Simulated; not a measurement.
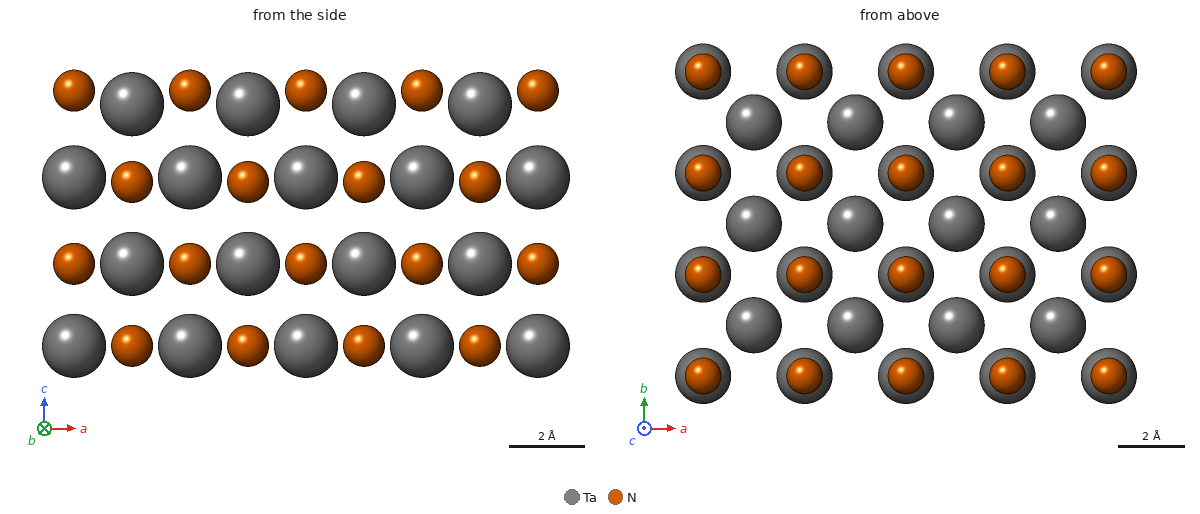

A spheres-only picture of a periodic slab, seen from the side and from above. The surface normal points up in side views; the vacuum is left out. 4×3 cells are drawn in the plane, with atoms at the edges repeated.

The cell holds 4 Ta, 4 N. The slab was cut from bulk TaN (Fm-3m).

> Estimate the thickness.

About 7 Å from the lowest to the highest atom.

> Along which plane was the crystal cut?

(1 0 0).

Level of theory: DFT r2SCAN, scalar-relativistic, plane waves, PAW. Settings were an energy cutoff of 500 eV, 9×9×1 k-mesh, Gaussian smearing of 0.1 eV, no spin polarisation.

> How large is the work function at the top and at the bottom?

3.10 eV at the top and 3.79 eV at the bottom.

The initial geometry was a structure based on an entry of the Crystallography Open Database, from which, or from its relaxed cell, a slab was cut. The atoms were relaxed in a fixed cell with DFT r2SCAN, scalar-relativistic, plane waves, PAW, but for four held in place.

Some atoms or directions were held in place while the rest relaxed, and force components of up to 2.2 eV/Å remain.

Run time: a run of the r2SCAN relaxation behind this (8 atoms in its input) took 42 s of wall time on 2 threads of AMD EPYC 9R45 (Zen 5), with a peak memory of 0.94 GiB. Command: `dft run input.yaml --threads 2 --pin off --max-ram 5120MiB --backend cpu --events-out ev --progress --plain --runs-dir out`. The host was shared, and the program was a development build.
